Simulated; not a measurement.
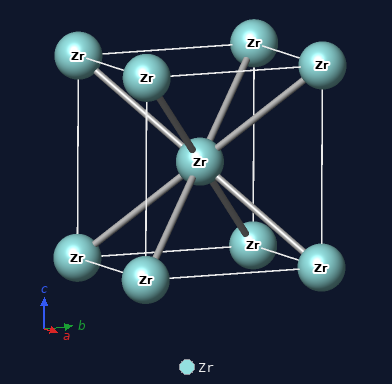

View slightly off an axis, drawn as a ball-and-stick model. One drawn cell (a repeat of the simulation cell) is framed, with atoms on its boundary repeated.

Cell dimensions are a = 3.52 Å, b = 3.52 Å, c = 3.73 Å, α = 89.21°, β = 89.21°, γ = 93.08°.

Determine the atoms per cell.

Answer. 2 (zirconium), counting shared atoms by their share.

What are the neighbours of Zr?

Answer. Eight Zr in a cubic arrangement at about 3.0 to 3.2 Å. Some metal-metal contacts may not be counted.

In how many dimensions do the bonds extend?

Answer. The bonds build a three-dimensional framework.

What structure would it have without the distortion?

Answer. Strictly the space group is C2/m (No. 12, within 0.01 Å). It is a distorted form of a body-centred cubic structure, space group Im-3m (No. 229) within 0.45 Å: body-centred cubic (W type).

Starting structure: a structure as deposited in the Crystallography Open Database. The cell was then strained or its atoms displaced on purpose. A calculation with the program used it as input.

At this level of theory the cell isn't at rest (stretched, at -5 GPa), so its distances can differ from those at equilibrium, the more so the softer the solid.

Run time: the PBEsol single point behind this took 5.2 s on one thread (processor not recorded). The program was a development build.
